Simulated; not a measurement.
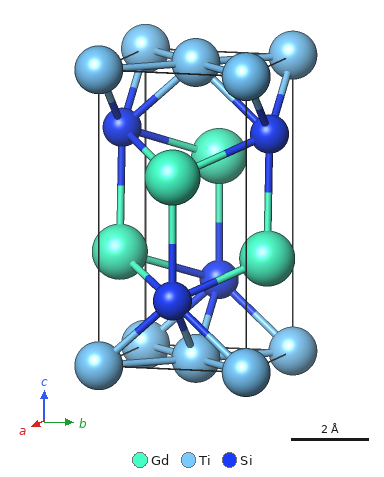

Structure drawing (ball-and-stick), viewed slightly off an axis. The edges of the conventional unit cell are marked. Cell: a = 4.02 Å, b = 4.02 Å, c = 7.78 Å, α = 90.00°, β = 90.00°, γ = 90.00°.

Origin of the cell: a structure as deposited in the Crystallography Open Database. The cell was then strained or its atoms displaced on purpose. The program was used for an electronic-structure calculation on it.

**Describe the arrangement of the atoms.**

The formula is GdTiSi. The atoms follow space group Pm (No. 6); the Bravais lattice is primitive monoclinic. Counting shared atoms by their share gives 2 Gd, 2 Ti, 2 Si, or 6 atoms. Gd bonds to five Si at about 2.9 to 3.3 Å. Around each Ti lie four Ti and four Si (about 2.8 Å to Ti, 2.7 Å to Si). Each Si atom is coordinated by five Gd and four Ti (about 2.9 to 3.3 Å to Gd, 2.7 Å to Ti). The bonds build a three-dimensional framework.

Results below were computed with an electronic-structure code, DFT r2SCAN, scalar-relativistic, plane waves, PAW; the settings were wavefunction cutoff 500 eV, the zone sampled with 8×8×4 points, Gaussian smearing of 0.05 eV, collinear spins.

**Which atoms carry magnetic moments in this run, and how do they order?**

The state reached is ferrimagnetic. Sizes: Gd 7.2 to 7.3 μB and Ti 0.8 μB; net moment 13.3 μB in the run's cell of 6 atoms.

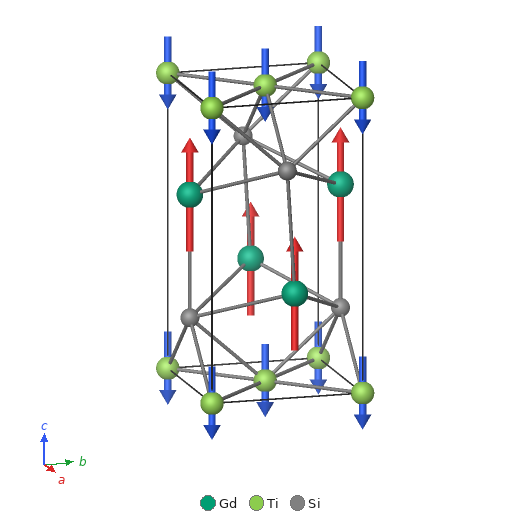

Site moments above 0.25 μB as arrows, small induced ones on non-metal atoms left out (red along the largest or up, blue against, purple across). The run's cell of 6 atoms is drawn, so axes and origin can differ from the first picture.

**Predict the gap.**

A metal: bands cross the Fermi level.

**Is the structure in equilibrium?**

No. The largest force is 1.19 eV/Å, on Gd. The pressure is 0.4 GPa, so the cell would expand. The stress isn't hydrostatic: its largest component is 0.9 GPa in size.

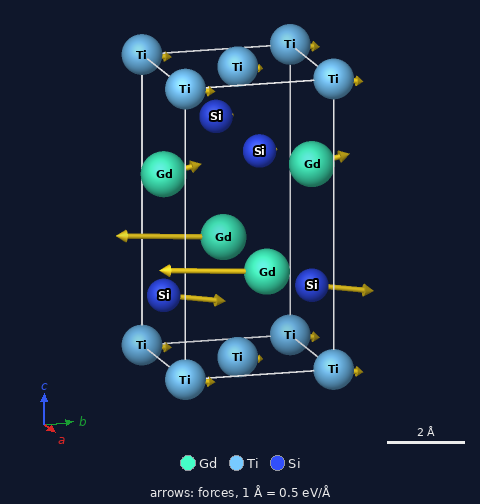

The forces as arrows. The run's cell of 6 atoms is drawn, so axes and origin can differ from the first picture.

Time and hardware: the r2SCAN single point behind this (6 atoms in its input) took 1.8 min on 4 threads of Arm Neoverse V2, with a peak memory of 1.4 GiB. Command: `dft run input.yaml --threads 4 --pin off --max-ram 8192MiB --backend cpu --events-out ev --progress --plain --runs-dir out`. The host was shared, so the time is rough. The program was a development build.
